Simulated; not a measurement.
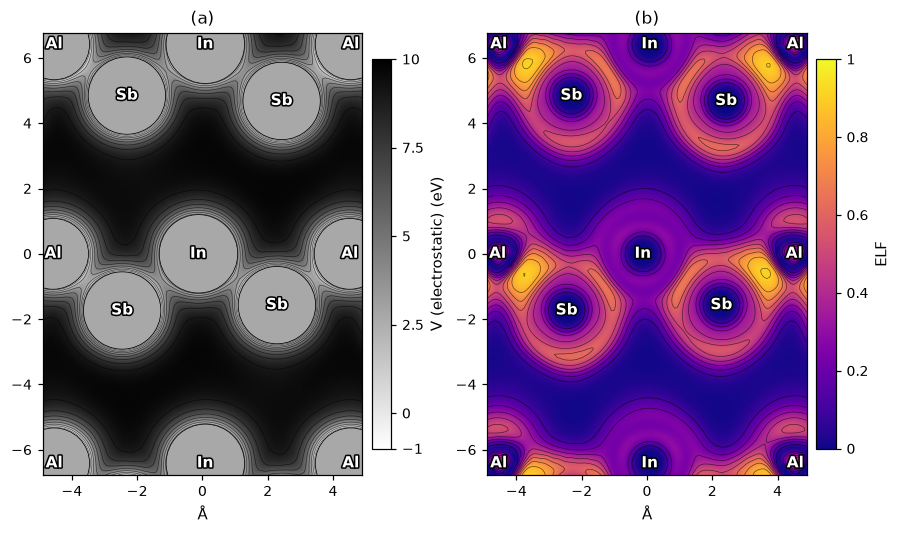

Figure. Al4In3Sb8 (cell with a defect). (a) electrostatic potential energy of an electron; (b) electron localisation function on the (110) plane of the calculation cell. Grey discs cover the atomic cores in the potential map.

Computed without spin polarisation.

These are results of an electronic-structure code, DFT PBE, scalar-relativistic, plane waves, PAW, not measurements.

In a PAW calculation such maps are meaningful between the atoms, not at the nuclei.

Describe what can be read from this map.

Answer. Atoms in the plane: Al, In and Sb.
Al–Sb (2.73 Å): the ELF peaks at about 0.90 between the atoms.
In–Sb (2.88 Å): the ELF peaks at about 0.65 between the atoms.
In–Sb (2.91 Å): the ELF is about 0.60 at the midpoint.
Outside the cores the potential energy rises away from the atoms and is highest about 2.6 Å from the nearest atoms; its zero is arbitrary.

Does the calculation make it a metal, or give it a gap?

Answer. It has no gap at the Fermi level in this calculation.

Time and hardware: the PBE relaxation behind this (15 atoms in its input) took 87 s (wall time) on 4 threads of Arm Neoverse V2, with a peak memory of 1.7 GiB. The host was shared with other jobs. The program was a development build.
